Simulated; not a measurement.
```
Li Pb O
1.0
    -2.77150    4.80038    0.00000
     5.54300    0.00000    0.00000
     0.00000    0.00000  -15.63000
Li Pb O
24 3 18
Direct
  0.66667 0.33333 0.68214
  0.00000 0.00000 0.34880
  0.33333 0.66667 0.01547
  0.66667 0.33333 0.98453
  0.00000 0.00000 0.65120
  0.33333 0.66667 0.31786
  0.98316 0.68647 0.78781
  0.31649 0.35313 0.45448
  0.64983 0.01980 0.12114
  0.31353 0.29669 0.78781
  0.64687 0.96336 0.45448
  0.98020 0.63003 0.12114
  0.70331 0.01684 0.78781
  0.03664 0.68351 0.45448
  0.36997 0.35017 0.12114
  0.35017 0.98020 0.87886
  0.68351 0.64687 0.54552
  0.01684 0.31353 0.21219
  0.01980 0.36997 0.87886
  0.35313 0.03664 0.54552
  0.68647 0.70331 0.21219
  0.63003 0.64983 0.87886
  0.96336 0.31649 0.54552
  0.29669 0.98316 0.21219
  0.33333 0.66667 0.66667
  0.66667 0.33333 0.33333
  0.00000 0.00000 0.00000
  0.34730 0.99365 0.75100
  0.68064 0.66032 0.41767
  0.01397 0.32699 0.08434
  0.00635 0.35365 0.75100
  0.33968 0.02032 0.41767
  0.67301 0.68698 0.08434
  0.64635 0.65270 0.75100
  0.97968 0.31936 0.41767
  0.31302 0.98603 0.08434
  0.98603 0.67301 0.91566
  0.31936 0.33968 0.58233
  0.65270 0.00635 0.24900
  0.32699 0.31302 0.91566
  0.66032 0.97968 0.58233
  0.99365 0.64635 0.24900
  0.68698 0.01397 0.91566
  0.02032 0.68064 0.58233
  0.35365 0.34730 0.24900
```

Space group R-3; computed pressure about 3 GPa in this cell.

These are results of DFT, PBE, plane-wave PAW, default files, scalar-relativistic, not measurements.

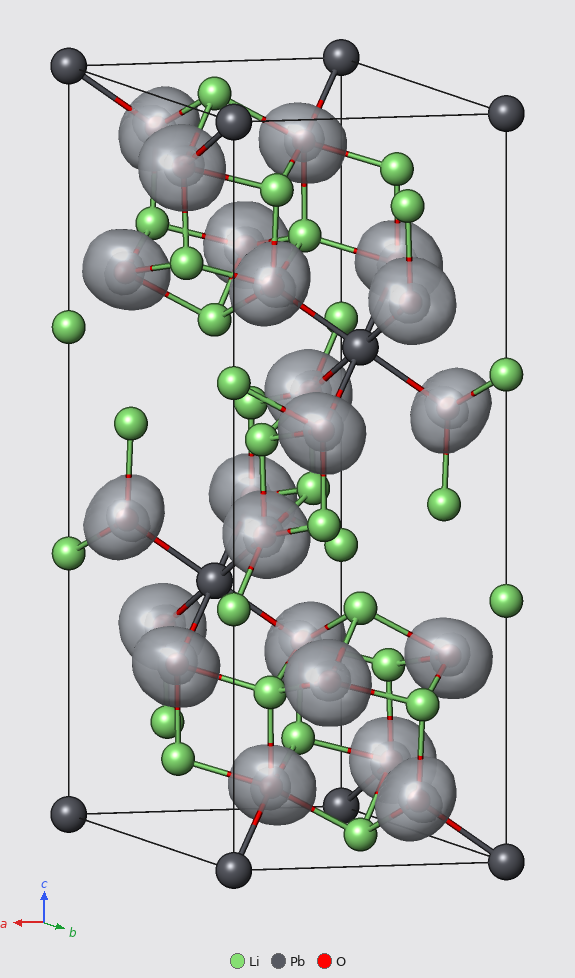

Li₈PbO₆. Isosurface of the ELF at 0.75 (grey), seen at an oblique angle. Core shells and regions of very low density are left out. Sticks mark near contacts.

In a PAW calculation such maps are meaningful between the atoms, not at the nuclei.

Where are the electrons localised?

Answer. The surface consists of 18 regions wrapped around O (the valence shell of each), counted in one cell of 45 atoms. Regions shared between cells count once. Along the contacts the grid gives the following. Li–O (1.87 Å): the ELF peaks at about 0.80 in the valence shell of O, 0.6 Å from its nucleus, and falls to about 0.05 next to Li: a largely ionic contact. Pb–O (2.21 Å): the ELF peaks at about 0.75 in the valence shell of O, 0.6 Å from its nucleus, and drops to about 0.20 between the two atoms.

Does the calculation give a band gap?

Answer. It is gapped, with a Kohn–Sham gap of 2.5 eV on the k-point mesh, an upper bound to the gap of this method.

Cost: the run behind this (15 atoms in its input) took 31 s on one thread of Intel Xeon Platinum 8488C (Sapphire Rapids). The command was `dft run input.yaml --threads 1 --pin off --max-ram 2560MiB --backend cpu --events-out ev --progress --plain --runs-dir out`. The host was shared, so the time is rough. The program was a development build.
